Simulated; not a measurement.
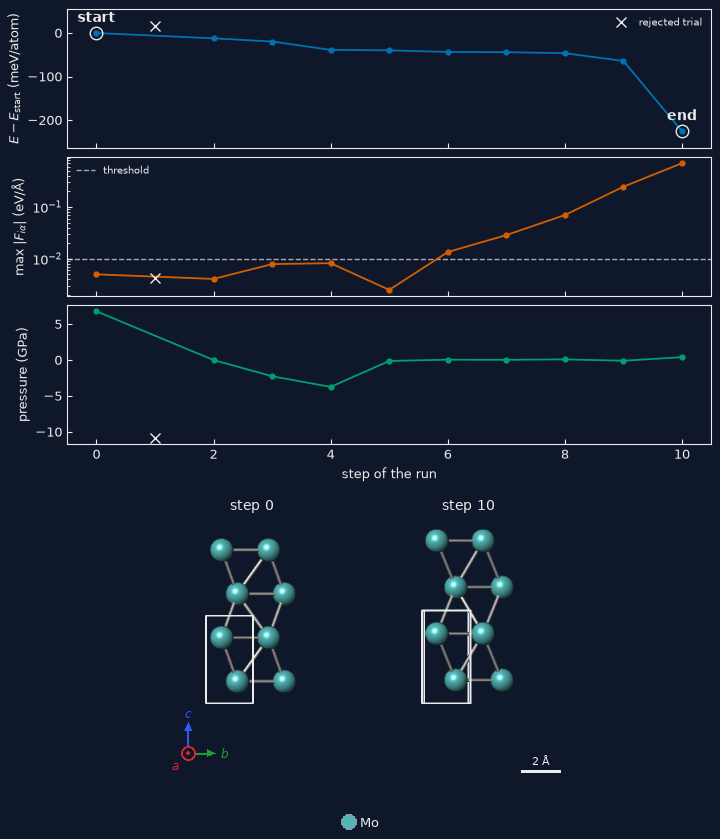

First and last geometry of a relaxation of solid Mo (a generated structure, set up in P6_3/mmc), with the history of the run. A ball-and-stick model of the cell of the calculation, repeated 1 × 2 × 2 with one cell outlined, seen along the a axis.

Level of theory: DFT PBE, scalar-relativistic, plane waves, PAW; settings changed.

The input:
```yaml
crystal:
  lattice:
    - [2.8125985962, 0.0, 0.0]
    - [-1.4062992981, 2.435781835, 0.0]
    - [0.0, 0.0, 4.5452688079]
  atoms:
    - { symbol: Mo, position: [0.3333333333, 0.6666666667, 0.25] }
    - { symbol: Mo, position: [0.6666666667, 0.3333333333, 0.75] }
basis:
  ecutwfc: 420
kpoints:
  mp_grid: { grid: [18, 18, 10], shift: [0.5, 0.5, 0.5] }
hamiltonian:
  xc: pbe
scf:
  occupations: { method: gaussian, width: 0.1 }
  algorithm: direct_min
output:
  forces: true
  eigenvalues: true
  stress: true
relax:
  adjacent_minimum: "off"
  f_tol: 0.01
  max_steps: 60
  cell: { stress_tol: 0.1 }
```

Launched with:
```bash
dft run input.yaml --threads 1 --pin off --max-ram 2560MiB --backend cpu --events-out ev --progress --plain --runs-dir out
```

Q: Did the run converge, and what did it change?

A: The run was cut off at its time limit before the relaxation converged, so the last structure is only a point on the way. The largest moves relative to the cell, 0.22 Å, are those of Mo1 and Mo2. Mo1 goes along [−1 1 0]. Cell: a = b 2.813 → 2.705 Å (−3.8 %), c 4.545 → 4.821 Å (+6.1 %), γ 120.0° → 115.1°. Volume +2.6 %. Some distances before and after: Mo1–Mo2 2.793 → 3.108 Å, Mo1–Mo1 2.813 → 2.705 Å, Mo1–Mo1 (another image) 2.813 → 2.904 Å, Mo1–Mo2 (another image) 2.793 → 2.832 Å. The space group (tolerance 0.01 Å) goes from P6_3/mmc (No. 194) to Cmcm (No. 63). The energy falls by 225 meV per atom in 9 accepted moves (10 points after the start). Largest force component: 0.005 eV/Å at the start, 0.7 eV/Å at the end. The pressure goes from 6.78 to 0.40 GPa. The line search rejected the trial step at point 1 of the run, counted from 0. Cost: 2.7 min on 1 thread of Intel(R) Xeon(R) 6975P-C (Granite Rapids), with other jobs on the host, peak memory 0.94 GiB.
